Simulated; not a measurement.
```yaml
crystal:
  lattice:
    - [4.78000, 0.00000, 0.00000]
    - [-2.39000, 4.13960, 0.00000]
    - [0.00000, 0.00000, 6.56400]
  atoms:
    - { symbol: Ta, position: [0.00000, 0.50000, 0.16667] }
    - { symbol: Ta, position: [0.50000, 0.50000, 0.83333] }
    - { symbol: Ta, position: [0.50000, 0.00000, 0.50000] }
    - { symbol: Si, position: [0.33330, 0.16665, 0.16667] }
    - { symbol: Si, position: [0.16665, 0.83335, 0.83333] }
    - { symbol: Si, position: [0.83335, 0.66670, 0.50000] }
    - { symbol: Si, position: [0.66670, 0.83335, 0.16667] }
    - { symbol: Si, position: [0.83335, 0.16665, 0.83333] }
    - { symbol: Si, position: [0.16665, 0.33330, 0.50000] }
```

Space group P6₂22; not relaxed (largest force 0.8 eV/Å); computed pressure about 3 GPa in this cell.

All numbers below come from Kohn-Sham DFT of a periodic cell, PBE, built-in PAW.

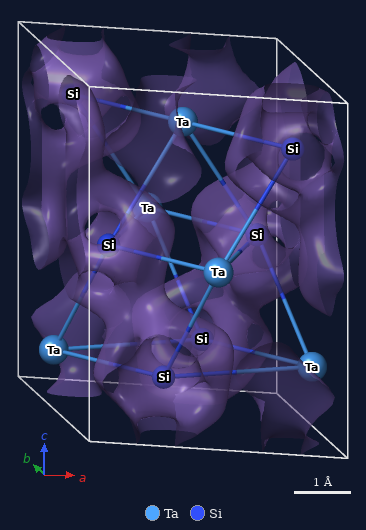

TaSi2. Isosurface of the electron localisation function at 0.6 (purple), seen slightly off an axis. Core shells and regions of very low density are left out. Sticks mark near contacts.

In a PAW calculation such maps are meaningful between the atoms, not at the nuclei.

> Identify the bonds, lone pairs and shells in this picture.

The ELF exceeds this value in channels that run through the cell in one direction, counted in one cell of 9 atoms. Regions shared between cells count once.

Values along some short contacts:
Ta–Si (2.59 Å): the ELF peaks at about 0.75 in the valence shell of Si, 0.9 Å from its nucleus, and is about 0.40 at the midpoint. Ta–Si (2.76 Å): the ELF peaks at about 0.75 in the valence shell of Si, 0.9 Å from its nucleus, and is about 0.40 at the midpoint.

The PBE single point behind this (9 atoms in its input) needed 4.1 s on 4 threads of Arm Neoverse V2, with a peak memory of 0.45 GiB. The command was `dft run input.yaml --threads 4 --pin off --max-ram 11264MiB --backend cpu --events-out ev --progress --plain --runs-dir out`. The host was shared with other jobs. The program was a development build.
